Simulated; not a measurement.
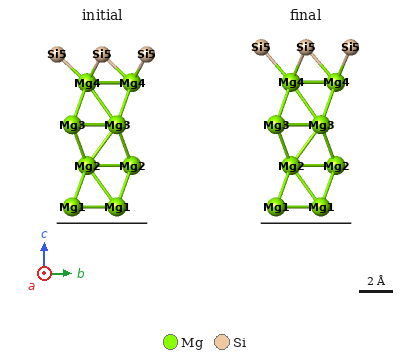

The structure of a slab of composition Mg$_{4}$Si (cut from the P6_3/mmc phase) before (left) and after (right) a constrained relaxation, at one scale.

A ball-and-stick model of the 2 × 2 repeat of the cell, outlined in the plane, without the vacuum, seen along the a axis.

Case: Si put at a hollow Mg-Mg-Mg site. The slab is the (0 0 1) face of Mg with Si on it. 2 atoms are held fixed.

Level of theory: DFT PBEsol, scalar-relativistic, plane waves, PAW.

Input file:
```yaml
crystal:
  lattice:
    - [3.1881999938, 0.0, 0.0]
    - [-1.5940999969, 2.761062187, 0.0]
    - [0.0, 0.0, 26.6626988054]
  atoms:
    - { symbol: Mg, position: [0.6666666667, 0.3333333333, 0.3187974354] }
    - { symbol: Mg, position: [0.3333333333, 0.6666666667, 0.4145954247] }
    - { symbol: Mg, position: [0.6666666667, 0.3333333333, 0.5089990241] }
    - { symbol: Mg, position: [0.3333333333, 0.6666666667, 0.6063904499] }
    - { symbol: Si, position: [0.0, 0.0, 0.6716501602] }
basis:
  ecutwfc: 420
kpoints:
  mp_grid: { grid: [9, 9, 1] }
hamiltonian:
  xc: pbesol
scf:
  occupations: { method: gaussian, width: 0.1 }
output:
  forces: true
  eigenvalues: true
relax:
  adjacent_minimum: "off"
  f_tol: 0.03
  max_steps: 70
  constraints: [{ sites: [0, 1] }]
efield:
  axis: 3
  dipole_correction: true
```

Q: Describe what moved and what it gained.

A: Over 3 geometry steps the energy falls by 0.328 eV per cell of the calculation. Largest force component left free by the constraints: 1.7 eV/Å at the start, 0.0084 eV/Å at the end. The atom that moves furthest is Si5 (0.44 Å along the normal (+c)). Largest moves by element: Si 0.44 Å, Mg 0.02 Å. The lattice vectors keep their values. Near-neighbour distances that change, for instance: Mg4–Si5 2.533 → 2.837 Å, Mg3–Mg4 3.183 → 3.196 Å. Bond angles that change, for instance: Mg4–Si5–Mg4 78.0° → 68.4°.

Limits of the set-up: the periodic images lie only 3.2 Å apart, so the values are limited by the cell's size.

Cost: the PBEsol relaxation behind this (5 atoms in its input) took 21 s of wall time on one thread (processor not recorded). The program was a development build.
